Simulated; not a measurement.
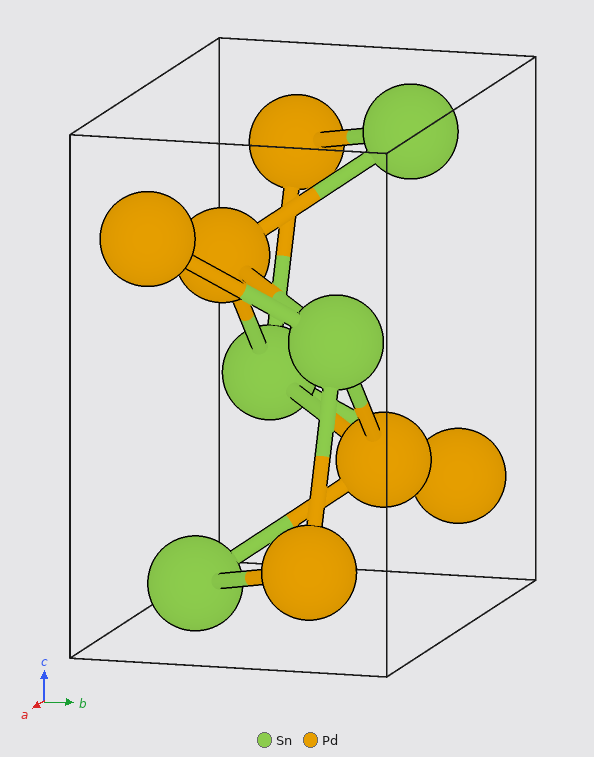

Crystal structure, ball-and-stick style, seen slightly off an axis. The simulation cell is outlined; an atom on or near a face, edge or corner is repeated at each equivalent position.

Input used:
```yaml
crystal:
  lattice:
    - [6.2184193289, 0.0, 0.0]
    - [0.0, 3.9897834797, 0.0]
    - [0.0, 0.0, 6.4377476097]
  atoms:
    - { symbol: Sn, position: [0.8091861401, 0.75, 0.5947658918] }
    - { symbol: Sn, position: [0.1908138599, 0.25, 0.4052341082] }
    - { symbol: Sn, position: [0.6908138599, 0.25, 0.0947658918] }
    - { symbol: Sn, position: [0.3091861401, 0.75, 0.9052341082] }
    - { symbol: Pd, position: [0.9895245674, 0.75, 0.1882869882] }
    - { symbol: Pd, position: [0.0104754326, 0.25, 0.8117130118] }
    - { symbol: Pd, position: [0.5104754326, 0.25, 0.6882869882] }
    - { symbol: Pd, position: [0.4895245674, 0.75, 0.3117130118] }
basis:
  ecutwfc: 420
kpoints:
  mp_grid: { grid: [6, 10, 6] }
  band_path:
    path:
      - [[0.0, 0.0, 0.0], [0.5, 0.0, 0.0], [0.5, 0.5, 0.0], [0.0, 0.5, 0.0], [0.0, 0.0, 0.0], [0.0, 0.0, 0.5], [0.5, 0.0, 0.5], [0.5, 0.5, 0.5], [0.0, 0.5, 0.5], [0.0, 0.0, 0.5]]
      - [[0.5, 0.0, 0.0], [0.5, 0.0, 0.5]]
      - [[0.0, 0.5, 0.0], [0.0, 0.5, 0.5]]
      - [[0.5, 0.5, 0.0], [0.5, 0.5, 0.5]]
    npoints: 14
hamiltonian:
  xc: pbe
scf:
  occupations: { method: gaussian, width: 0.1 }
  n_extra_bands: 20
output:
  forces: true
  stress: true
  eigenvalues: true
  populations: true
  dos: { projected: true, de: 0.02, nscf_kmesh: { grid: [9, 15, 9] } }
  bader: true
  write_density: true
  write_potential: true
  elf: true
  volumetric_format: npy
```
Run as:
```sh
dft run input.yaml --threads 2 --pin off --max-ram 5120MiB --backend cpu --events-out ev --progress --plain --runs-dir out
```

Computational set-up: unnamed code, DFT PBE, scalar-relativistic, plane waves, PAW, a kinetic-energy cutoff of 420 eV, k-grid 6×10×6, Gaussian smearing of 0.1 eV, no spin polarisation.

**What does a Bader analysis give?**

Sn +0.58 e; Pd -0.58 e.

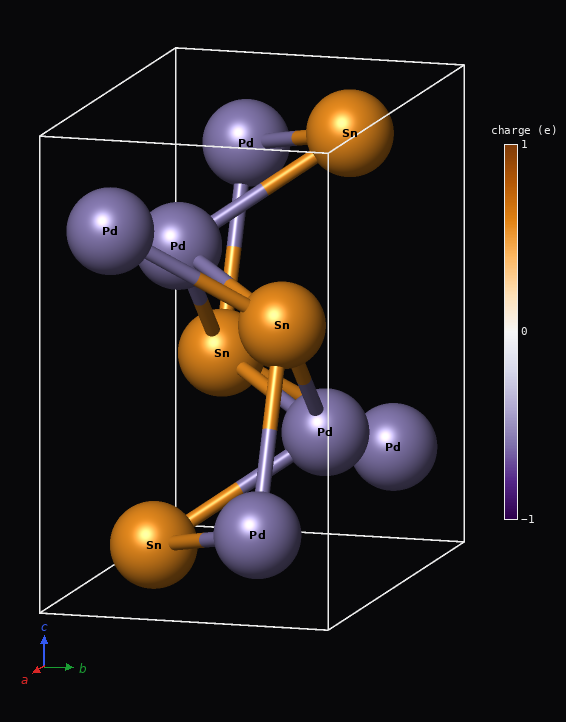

The atoms coloured by those charges.

Provenance: a structure as deposited in the Crystallography Open Database. Earlier steps of the study may have refined or changed the cell and positions. It was run through an electronic-structure code as a DFT input.

A run of the PBE single point behind this (8 atoms in its input) took 3.3 min of wall time on 2 threads of Arm Neoverse V1, with a peak memory of 1.7 GiB. The host was shared, so the time is rough. The program was a development build.
